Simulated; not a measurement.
# Run report: Hf16HO32, single-point calculation (part 1 of 2)

Hf16HO32 (defect cell, 49 atoms in the cell), computed with DFT PBE, scalar-relativistic, plane waves, PAW, spin-polarised.

The structure derives from an entry of the Crystallography Open Database. Figures and captions count atoms from 1; the log counts them from 0 in places.

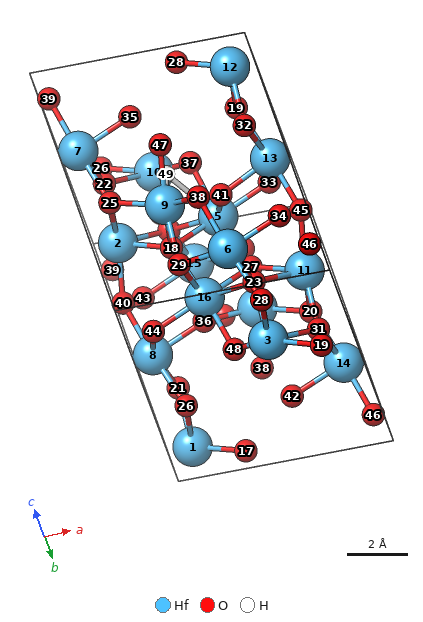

The structure as given in the input (ball-and-stick view of the cell of the calculation, seen at an oblique angle; atoms are numbered from 1 in the order of the input). An atom can appear more than once, as a periodic image.

**Key numbers**

| quantity | value |
| --- | --- |
| outcome | converged |
| electrons treated | 609 |
| free energy | −269799.8625 eV |
| Fermi energy | 16.218 eV |
| gap on the k-point mesh | 1.38 eV |
| net moment of the cell | 1.00 μB |
| integrated absolute moment | 1.06 μB |
| largest force (length of the vector) | 0.022 eV/Å |
| hardware | 4 threads of Arm Neoverse V2, 24 GiB of memory available, shared host |
| wall time | 5 min (CPU time 20 min) |
| peak memory | 5.3 GiB |

Notes on the run: no lower state was ruled out. Spin–orbit coupling is left out, which matters for Hf.

**Input**
```yaml
crystal:
  lattice:
    - [4.259337, -5.1857, 5.213867]
    - [-4.259337, -5.1857, -5.213867]
    - [5.976663, 5.1857, -5.213867]
  atoms:
    - { symbol: Hf, position: [0.1173535965, 0.8746460217, 0.0359829041] }
    - { symbol: Hf, position: [0.1164761402, 0.3731521989, 0.5334495261] }
    - { symbol: Hf, position: [0.6197077643, 0.3727787074, 0.0394932849] }
    - { symbol: Hf, position: [0.6165758733, 0.8735021228, 0.5341417435] }
    - { symbol: Hf, position: [0.5918098938, 0.5817057483, 0.7138038335] }
    - { symbol: Hf, position: [0.5887658733, 0.0815786214, 0.2180343612] }
    - { symbol: Hf, position: [0.0898828632, 0.0812953783, 0.7158738939] }
    - { symbol: Hf, position: [0.0904607457, 0.5823911978, 0.2160987831] }
    - { symbol: Hf, position: [0.382464442, 0.1261047411, 0.4709896673], spin: 0.03 }
    - { symbol: Hf, position: [0.3811747546, 0.6239278074, 0.9667590752] }
    - { symbol: Hf, position: [0.8834892849, 0.6247435986, 0.4676342554] }
    - { symbol: Hf, position: [0.8821168442, 0.1237421499, 0.9657144333] }
    - { symbol: Hf, position: [0.9104523012, 0.4158474509, 0.7843507032] }
    - { symbol: Hf, position: [0.9066011353, 0.9143004658, 0.2830043007] }
    - { symbol: Hf, position: [0.4095990759, 0.9148204264, 0.7860499471] }
    - { symbol: Hf, position: [0.4079773559, 0.4147184131, 0.2843420578] }
    - { symbol: O, position: [0.3427982058, 0.879168851, 0.9832340015] }
    - { symbol: O, position: [0.3417442682, 0.3805694164, 0.480802691], spin: 0.02 }
    - { symbol: O, position: [0.8428604213, 0.378865986, 0.9825476427] }
    - { symbol: O, position: [0.8432200603, 0.8784455281, 0.4838160038] }
    - { symbol: O, position: [0.1465411975, 0.8598173492, 0.2676326781] }
    - { symbol: O, position: [0.1495520362, 0.3595141821, 0.7677811617] }
    - { symbol: O, position: [0.6480704345, 0.3601227907, 0.2692103999] }
    - { symbol: O, position: [0.6477907489, 0.8588660146, 0.7672558705] }
    - { symbol: O, position: [0.1466618755, 0.1137984662, 0.5118704591], spin: 0.04 }
    - { symbol: O, position: [0.1562353928, 0.618585816, 0.0182239109] }
    - { symbol: O, position: [0.6554587999, 0.6185636299, 0.51710534] }
    - { symbol: O, position: [0.6558679191, 0.1177543356, 0.0183917205] }
    - { symbol: O, position: [0.3510771662, 0.1379600532, 0.2334401439] }
    - { symbol: O, position: [0.3547514519, 0.6366437386, 0.7351377243] }
    - { symbol: O, position: [0.8521082136, 0.637402526, 0.2344578978] }
    - { symbol: O, position: [0.8525708344, 0.1380351686, 0.7331552204] }
    - { symbol: O, position: [0.8670748233, 0.6595375465, 0.8670237835] }
    - { symbol: O, position: [0.8643039761, 0.1603614535, 0.3672704286] }
    - { symbol: O, position: [0.3672353672, 0.1604707887, 0.8688663304], spin: 0.02 }
    - { symbol: O, position: [0.3657825351, 0.6594348492, 0.3672318405] }
    - { symbol: O, position: [0.5545632267, 0.5066741514, 0.8923860985], spin: 0.14 }
    - { symbol: O, position: [0.5417467223, -0.0024958386, 0.383889292] }
    - { symbol: O, position: [0.0436212033, -0.0014277839, 0.8835269984] }
    - { symbol: O, position: [0.0429822484, 0.4981725881, 0.3828576801] }
    - { symbol: O, position: [0.6402597737, 0.3411581727, 0.6235399176], spin: 0.06 }
    - { symbol: O, position: [0.6306778247, 0.8378051853, 0.1346440057], spin: 0.01 }
    - { symbol: O, position: [0.1344467955, 0.838918943, 0.6338603193] }
    - { symbol: O, position: [0.1323307545, 0.3378035143, 0.1327617558] }
    - { symbol: O, position: [0.9625358759, 0.503668043, 0.6208852204] }
    - { symbol: O, position: [0.9537481168, 0.9981162724, 0.1162664411] }
    - { symbol: O, position: [0.4573314553, 0.9989338659, 0.6194087528], spin: 0.01 }
    - { symbol: O, position: [0.4552622097, 0.4978650988, 0.116975596] }
    - { symbol: H, position: [0.4345280545, 0.2958845445, 0.7134051236], spin: 0.38 }
magnetization:
  spin_polarized: true
basis:
  ecutwfc: 420
  fft_grid_basis: typed
kpoints:
  mp_grid: { grid: [2, 2, 2] }
hamiltonian:
  xc: pbe
  pseudopotentials: { kind: paw }
scf:
  occupations: { method: gaussian, width: 0.05 }
  n_extra_bands: 18
output:
  forces: true
  stress: false
  eigenvalues: true
  bader: false
  write_density: false
  volumetric_format: npy
  populations: true
  band_densities:
    - { e_range: [-1.29, -0.68] }
    - { e_range: [0.68, 1.29] }
    - { e_range: [0.66, 0.79] }
    - { e_range: [-0.8, -0.66] }
  dos:
    e_range: [-30, 8]
    de: 0.02
    method: { smearing: { sigma: 0.03, scheme: gaussian } }
    projected: { site_lists: { H: [H], Hf: [Hf], O: [O] } }
checkpoint:
  read: start.run
  write: ck
  compress: false
  write_wavefunctions: false
  write_every: 100000
```

Launch command:
```bash
dft run input.yaml --threads 4 --pin off --max-ram 10240MiB --backend cpu --events-out ev --progress --plain --runs-dir out
```

**What the program printed**
```
Warning: the band count 323 (scf.n_extra_bands) hosts the net moment |M| = 0.7100 μB (N_el = 609) but caps the reachable moment at 2·n_bands − N_el = 37.0000 μB, below the 366 bands that the automatic rule leaves for it — a moment growing past the seed, or the majority channel's smearing tail, pins there with fewer empty majority states than that count leaves; raise or omit scf.n_extra_bands unless the cap is intended
Warning: checkpoint.read: spin seed differs: saved 75d49ff400bc…, current cea6590b3d5d…; the loaded state replaces the seed-built initial guess (but the starting_ns of a DFT+U solve that opens without the state's occupation matrices), so the run may converge into the producing seed's basin, or, where the symmetry group that follows from this deck's starting moments and starting_ns does not hold the saved magnetisation, lose that magnetisation at its first build. Where atoms have moved since the state was saved, this difference can also decide whether moments are moved with them. A self-consistent run of this deck without the state starts from its starting moments and, under a DFT+U term, its starting_ns
scf.n_extra_bands = 18 over 305 filled bands (N_el = 609.0): the run solves 323 bands
Engine: dft, aarch64-unknown-linux-gnu
Pseudopotentials: kind: paw
Pseudopotential: Hf, paw, valence charge 26, recommended cutoff 420 eV (normal), Hf.paw
Pseudopotential: O, paw, valence charge 6, recommended cutoff 420 eV (normal), O.paw
Pseudopotential: H, paw, valence charge 1, recommended cutoff 420 eV (normal), H.paw
Functional definition: PBE
  parameter kappa = 0.804
  parameter beta = 0.06672455060314922
  exchange = pbe_x(kappa = kappa, mu = beta*pi^2/3)
  correlation = pbe_c(beta = beta)
Crystal: 49 atoms, lattice volume = 553.513 Å³
Basis set: ecut = 420 eV, 10821 PW (Γ), exchange–correlation on 120×120×128 points (8 copies of the dense FFT grid, shifted against one another)
Bands: 323, of which v1, the nominal top of the filled ones, is band 305 counted from 1 (304 counted from 0)
Symmetry: 1 space group operations
Space group: P1 (ITA 1), of the structure as read, at distance tolerance 8.2e-5 Å
Magnetic group: BNS 1.1 (UNI 1), of the structure as read, at distance tolerance 8.2e-5 Å
k-points: 8
Non-local potential: Hf, projectors of the file, l = 0: 3, l = 1: 2, l = 2: 2, l = 3: 3
Non-local potential: O, projectors of the file, l = 0: 2, l = 1: 2, l = 2: 1
Non-local potential: H, projectors of the file, l = 0: 2, l = 1: 1
PAW form: soft (Blöchl's): semilocal exchange-correlation on the pseudo side does not see the compensation charge
PAW one-centre angular grid: Hf, 590 points (default); XC on 64 Gauss nodes
PAW one-centre angular grid: O, 110 points (default); XC on 64 Gauss nodes
PAW one-centre angular grid: H, 110 points (default); XC on 64 Gauss nodes
Initial density: read from a saved state, or passed on in memory by an earlier SCF of this step, an earlier step, the calling program or the single point that the run made first
Stability of the state it starts from, as read at its close in the collinear treatment: not read negative (Ritz values of 1 − χ₀K, real part plus size of imaginary part, from 0.86 to 0.95, by its mixing steps under no symmetry); its run was given moments
Starting moments: Σ|m| = 0.71 μB on 9 of 49 sites; this step starts from the density that it was given
Initial wavefunctions: pseudopotential atomic-orbital guess
Functional: x = pbe(κ = 0.804, μ = 0.2195149727645171), c = pbe(β = 0.06672455060314922)
iter 1 solved again at ethr=2.69e-8 eV; its pass at ethr=3.10e-3 eV (dr2=1.64e-4 eV) is discarded
SCF iter   1: F=—  HF=-269799.863200 eV  |F-HF|=—  |Δ(HF+E_count)|=         —  Δρ=1.23e-6 (↑1.13e-6 ↓1.23e-6)  dr2=2.92e-8  dr2_m=1.69e-10  M=1.000 μB ∫|m|=1.059 μB  β_m=0.30  ethr=2.69e-8  ⟨swp⟩=4.0  Hψ=34759  notcnv=0
preconditioner: auto → Resta (q_TF=auto, 2.772 Å⁻¹)  ε∞=6.2  [insulator: Δε(μ)=1.375 eV  Ē_g=16.566 eV  σ=0.050 eV  W_gap=1.00  n_scr=206 (ndim 8)  ℏωp=37.9 eV  f_vac=0.071  D(μ)=0.00/eV (n_scr^D=0)  ε∞_Penn≈6.2]
spin=Collinear: Resta preconditioning applied to the charge; magnetization (m = ρ↑ − ρ↓) channel mixes plain (no charge-response kernel on spin).
SCF iter   2: F=—  HF=-269799.862479 eV  |F-HF|=—  |Δ(HF+E_count)|=   7.21e-4  Δρ=8.10e-7 (↑7.49e-7 ↓8.10e-7)  dr2=1.42e-8  dr2_m=9.36e-11  M=1.000 μB ∫|m|=1.059 μB  β_m=0.42  ethr=4.80e-12  ⟨swp⟩=7.9  Hψ=21323  notcnv=0
SCF iter   3: F=-269799.862479 eV  HF=-269799.862479 eV  |F-HF|=5.41e-9  |Δ(HF+E_count)|=   7.97e-9  Δρ=4.97e-7 (↑4.76e-7 ↓4.97e-7)  dr2=5.92e-9  dr2_m=2.99e-11  M=1.000 μB ∫|m|=1.059 μB  ethr=2.33e-12  ⟨swp⟩=1.0  Hψ=11934  notcnv=0
SCF 1 converged in 3 iterations: F = -269799.862479 eV  dr2 = 5.92e-9
  greatest PAW one-centre occupation: 0.999 electrons in one spin orbital (limit 2), on the Hf atom at site 4 (counted from 0), in its partial waves of l = 0
NSCF: frozen V_eff on 8 k-points
SCF converged after 3 iterations
Magnetization: 1.0000 μB (305.0000 up, 304.0000 down)
Absolute magnetization: 1.0620 μB (∫|ρ↑−ρ↓|, with the PAW one-centre terms)
Spin contamination: 0.0032 ħ² per cell (⟨S²⟩ above its minimum at these occupations)
Per-site moments (μB) at R_I (Å): [(0.0001483115074847363, 0.8447930725542332), (-6.809370760083726e-5, 0.8439111168166032), (0.0010452577278414858, 0.8461421723716186), (0.000426983636552079, 0.8431873146412322), (-0.0021448497614374837, 0.8467202357857014), (0.0005479480769197676, 0.8395797383207726), (-0.0001129256070524855, 0.8427052777530242), (4.228624349546296e-5, 0.8438312674961262), (0.03344794058904949, 0.8469524361214011), (0.0016313892825449243, 0.8411315721416252), (0.00020628200742122627, 0.8434545202432436), (0.00010022507902098703, 0.8422918676469027), (0.001812803019249507, 0.8415072161247994), (0.0038278035620511863, 0.8425453600793569), (0.0013168034512960106, 0.8435348895855005), (0.0010127959881351416, 0.8438070636260375), (0.0006665712662137172, 0.8824910398026988), (0.023999786124685642, 0.8803261778919613), (-0.00023610334658810033, 0.8832542207935766), (0.0012037782155774376, 0.8811412839420785), (0.0015825437462176986, 0.8813704047021702), (1.326743965122912e-5, 0.8821112270825634), (0.0006158859161125708, 0.8839587700330231), (0.00030270519668523153, 0.8790774555723978), (0.04373807935675547, 0.8780717868872057), (0.0015691844085242467, 0.8775794824806262), (-3.9446965041179145e-5, 0.8834468633033873), (0.000884681184613894, 0.8843867694415921), (0.004149540637964783, 0.879180312992006), (2.0938912449821063e-6, 0.8850267954950046), (0.002248881634389463, 0.8826853404795392), (0.0001869291551749684, 0.8820918275575903), (0.0006917858290756577, 0.8447930725542332), (0.001428323365431441, 0.8438895258257256), (0.01563927961324402, 0.8461421723716186), (0.0008010357395416601, 0.8433277676297681), (0.13584348420423875, 0.7221209206743863), (0.002752355711535847, 0.8395797383207726), (0.00043813182793821074, 0.8427052777530242), (0.00016177822289673688, 0.8438312674961262), (0.05954691670073354, 0.8415072161247994), (0.00725667147191548, 0.8411315721416252), (8.583663919436238e-5, 0.8434545202432436), (0.0009015434478895026, 0.8422918676469027), (0.0030566266975344527, 0.8447179081471945), (0.00019502928741270393, 0.8425453600793569), (0.013452902832494442, 0.8435348895855005), (0.0014022264350261335, 0.8438070636260375), (0.38291028079740563, 0.7221209206743863)]
Free energy (F): -269799.862479 eV
Harris-Foulkes:  -269799.862479 eV  (|F-HF|=5.41e-9)
Internal energy: -269799.862479 eV  (E = F + TS)
E sigma→0 (E₀):  -269799.862479 eV
Fermi energy:    16.217939 eV
--- Per-component energies (eV) ---
  E_band       = 80.281050
  E_kinetic    = 12380.136386
  E_local      = -98104.022499  (includes V_loc(G=0)·N_el)
  E_nonlocal   = -18347.424636
  E_hartree    = 44898.390115
  E_xc         = -7177.248753
  E_vxc        = -7293.360634  (∫ρ·V_xc dr)
  E_paw        = -115899.315942  (= ΣΔE_a)
  E_vpaw       = 21648.093067  (= ΣTr[D̂ρ^β])
  E_aug_tail   = 0.078421  (compensation charges beyond the density's cutoff)
  E_ewald      = -87550.455571
  E_smearing   = -0.000000  (= −TS)
  E_closure    = -0.000000  (closes the sum)
  Σ components = -269799.862479   (vs F -269799.862479, Δ=0.00e0)
--- Forces (eV/Å), atoms counted from 1 ---
  atom   1  Hf     0.00844518    -0.00144996    -0.00528632
  atom   2  Hf    -0.00614103     0.00312445    -0.00066169
  atom   3  Hf    -0.00523812    -0.00031170     0.00188033
  atom   4  Hf    -0.00585880     0.00409091     0.00293343
  atom   5  Hf     0.00227748     0.00344252     0.01087327
  atom   6  Hf     0.00093801     0.00147055    -0.00624879
  atom   7  Hf    -0.00084454    -0.00509422    -0.00716081
  atom   8  Hf     0.00472883    -0.00103632     0.00161328
  atom   9  Hf    -0.00096546     0.00235837    -0.00060202
  atom  10  Hf     0.01846452     0.00343189    -0.01073124
  atom  11  Hf     0.00095850     0.00162551     0.00609754
  atom  12  Hf     0.00252173    -0.00426238    -0.00507216
  atom  13  Hf    -0.00736199    -0.00065877     0.00193442
  atom  14  Hf    -0.00125481     0.00112856     0.00651481
  atom  15  Hf    -0.00118566    -0.00672330    -0.00341490
  atom  16  Hf    -0.00299739     0.00240004     0.00279547
  atom  17  O     -0.00329969     0.00046506     0.00632057
  atom  18  O      0.00115343    -0.00344866    -0.00641979
  atom  19  O     -0.00484284     0.00141411     0.00052089
  atom  20  O      0.00153763     0.00052692     0.00288843
  atom  21  O     -0.00368323     0.00055340     0.00000917
  atom  22  O      0.00066352     0.00257263    -0.00046941
  atom  23  O      0.00799240    -0.00055627    -0.00593242
  atom  24  O      0.00375662     0.01025554     0.00198583
  atom  25  O     -0.00274739     0.00424750     0.00632427
  atom  26  O     -0.00373793    -0.00206829    -0.00046893
  atom  27  O      0.00604024     0.00154208    -0.00157534
  atom  28  O      0.00104925    -0.00071810     0.00706642
  atom  29  O     -0.00304669     0.00060902     0.00368160
  atom  30  O     -0.00250319    -0.01044892     0.00371413
  atom  31  O      0.00446412     0.00034905    -0.00263256
  atom  32  O      0.00140112    -0.00265987    -0.00144566
  atom  33  O     -0.00831751     0.00603834    -0.00292592
  atom  34  O      0.00313647    -0.00304861     0.00299314
  atom  35  O     -0.00052241     0.01143683     0.00669807
  atom  36  O      0.00040741    -0.00209575    -0.00348798
  atom  37  O     -0.01570599    -0.00604959     0.00674743
  atom  38  O      0.00510934    -0.00136646     0.00284669
  atom  39  O     -0.00140404     0.00124902    -0.00166485
  atom  40  O      0.00329321     0.00199819    -0.00233502
  atom  41  O      0.01061186    -0.00974696    -0.00100589
  atom  42  O     -0.00215867     0.00146018    -0.00536834
  atom  43  O     -0.00093118    -0.00022957     0.00431303
  atom  44  O     -0.00542550     0.00442384     0.00337638
  atom  45  O      0.00139804    -0.00192101     0.00048866
  atom  46  O      0.00064994    -0.00259343    -0.00147162
  atom  47  O      0.00228366     0.00694686    -0.00780138
  atom  48  O     -0.00666048    -0.00236852     0.00508217
  atom  49  H      0.00354640    -0.01029535    -0.01551377
  max |Σ_I F_I| component: 9.34e-6 eV/Å
--- Band table (eV; the first three rows and the last of 16) ---
```
